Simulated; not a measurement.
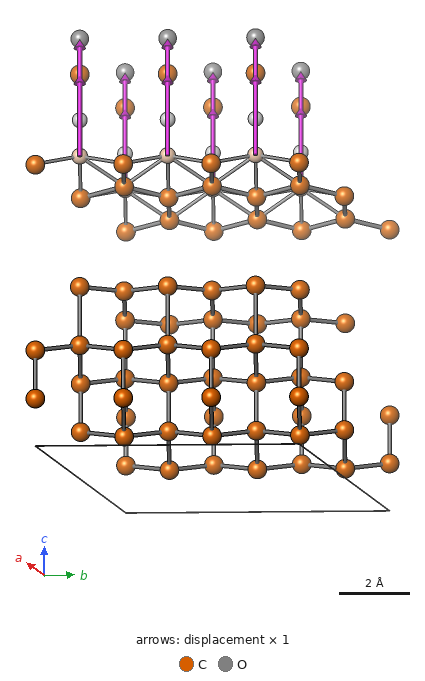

A constrained relaxation of a slab of composition C$_{9}$O (cut from the Fd-3m phase). The starting structure is drawn faded, the final one solid; purple arrows show the displacements, at their true length.

The picture is a ball-and-stick view of the 2 × 3 repeat of the cell, outlined in the plane, without the vacuum, seen from a free direction.

Case: CO put at a hollow C-C site. The slab is the (1 1 1) face of C with CO on it. 4 atoms are held fixed.

Method: DFT PBEsol, scalar-relativistic, plane waves, PAW.

Input file:
```yaml
crystal:
  lattice:
    - [2.5129226041, 0.0, 0.0]
    - [-1.2564613021, 2.1762548129, 0.0]
    - [0.0, 0.0, 26.8183263218]
  atoms:
    - { symbol: C, position: [0.3333333333, 0.6666666667, 0.3169474447] }
    - { symbol: C, position: [0.0, 0.0, 0.3360742229] }
    - { symbol: C, position: [0.0, 0.0, 0.3934545574] }
    - { symbol: C, position: [0.6666666667, 0.3333333333, 0.4125813356] }
    - { symbol: C, position: [0.6666666667, 0.3333333333, 0.4824135973] }
    - { symbol: C, position: [0.3333333333, 0.6666666667, 0.4901486748] }
    - { symbol: C, position: [0.3333333333, 0.6666666667, 0.6151167592] }
    - { symbol: C, position: [0.0, 0.0, 0.6151982409] }
    - { symbol: C, position: [0.6666666667, 0.3333333333, 0.6375710017] }
    - { symbol: O, position: [0.6666666667, 0.3333333333, 0.6804521266] }
basis:
  ecutwfc: 420
kpoints:
  mp_grid: { grid: [12, 12, 1] }
hamiltonian:
  xc: pbesol
scf:
  occupations: { method: gaussian, width: 0.05 }
output:
  forces: true
  eigenvalues: true
relax:
  adjacent_minimum: "off"
  f_tol: 0.03
  max_steps: 70
  constraints: [{ sites: [0, 1, 2, 3] }]
efield:
  axis: 3
  dipole_correction: true
  ramp_width: 0.04
```

Command:
```bash
dft run input.yaml --threads 2 --pin off --max-ram 5120MiB --backend cpu --events-out ev --progress --plain --runs-dir out
```

### What happened in the run?

The largest moves, 2.61 Å, are those of C9 and O10. C9 goes along the normal (+c). Largest moves by element: C 2.61 Å, O 2.59 Å. The cell doesn't change. Near-neighbour distances that change, for instance: C7–C9 1.571 → 3.543 Å, C9–O10 1.150 → 1.134 Å, C4–C5 1.873 → 1.864 Å. Near contacts open, among them: C7–C9 (1.57 → 3.54 Å), C8–C9 (1.57 → 3.54 Å). Over 17 geometry steps the energy falls by 11.588 eV per cell of the calculation. Largest force component left free by the constraints: 9.7 eV/Å at the start, 0.0089 eV/Å at the end.

Limits of the set-up: the periodic images lie only 2.5 Å apart, so the values are limited by the cell's size.

Time and hardware: the PBEsol relaxation behind this (10 atoms in its input) took 91 s (wall time) on 2 threads of Intel Xeon Platinum 8259CL (Skylake/Cascade Lake), with a peak memory of 0.5 GiB. The host was shared, so the time is rough. The program was a development build.
